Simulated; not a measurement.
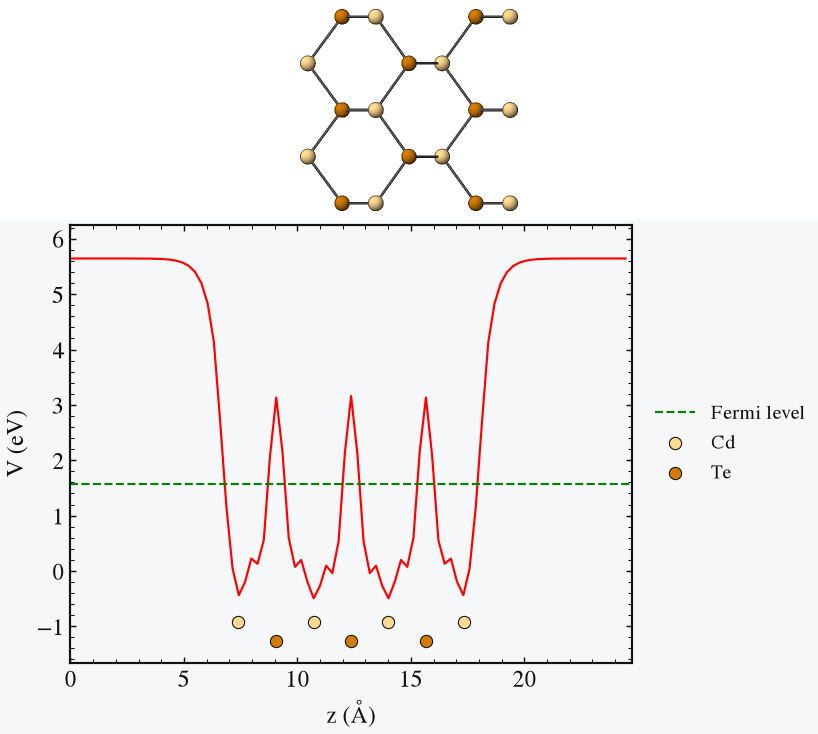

Plane-averaged electrostatic potential energy of an electron across the slab; circles at the bottom mark the heights of the atoms (positions after relaxation). The structure is drawn too.

System: a (100) slab cut from CdTe (F-43m), of composition Cd₄Te₃ (not the bulk's), ended by Cd planes, 7 atoms in the cell. Starting structure of the relaxation:

```cif
data_structure
_symmetry_space_group_name_H-M 'P 1'
_symmetry_Int_Tables_number 1
_cell_length_a 4.5887
_cell_length_b 4.5887
_cell_length_c 24.7340
_cell_angle_alpha 90.000
_cell_angle_beta 90.000
_cell_angle_gamma 90.000
_cell_volume 520.79
loop_
_atom_site_label
_atom_site_type_symbol
_atom_site_fract_x
_atom_site_fract_y
_atom_site_fract_z
_atom_site_occupancy
Cd1 Cd 0.50000 0.50000 0.30323 1
Te1 Te 0.50000 0.00000 0.36882 1
Cd2 Cd 0.00000 0.00000 0.43441 1
Te2 Te 0.00000 0.50000 0.50000 1
Cd3 Cd 0.50000 0.50000 0.56559 1
Te3 Te 0.50000 0.00000 0.63118 1
Cd4 Cd 0.00000 0.00000 0.69677 1
```

DFT PBEsol, scalar-relativistic, plane waves, PAW, no spin polarisation, 6×6×1 k mesh, 420 eV cutoff.

Q: Read off the work function of each face.

A: The work function is 4.07 eV, the same on both faces. The two vacuum levels agree, so the slab has no net dipole along its normal.

Q: How thick are slab and vacuum?

A: The outermost atoms are 10.0 Å apart, which leaves 14.8 Å of vacuum in a cell 24.7 Å high.

The PBEsol relaxation behind this (7 atoms in its input) took 4.1 min (wall time) on one thread of Arm Neoverse V2, with a peak memory of 0.87 GiB. The command was `dft run input.yaml --threads 1 --pin off --max-ram 2560MiB --backend cpu --events-out ev --progress --plain --runs-dir out`. The host was shared, and the program was a development build.
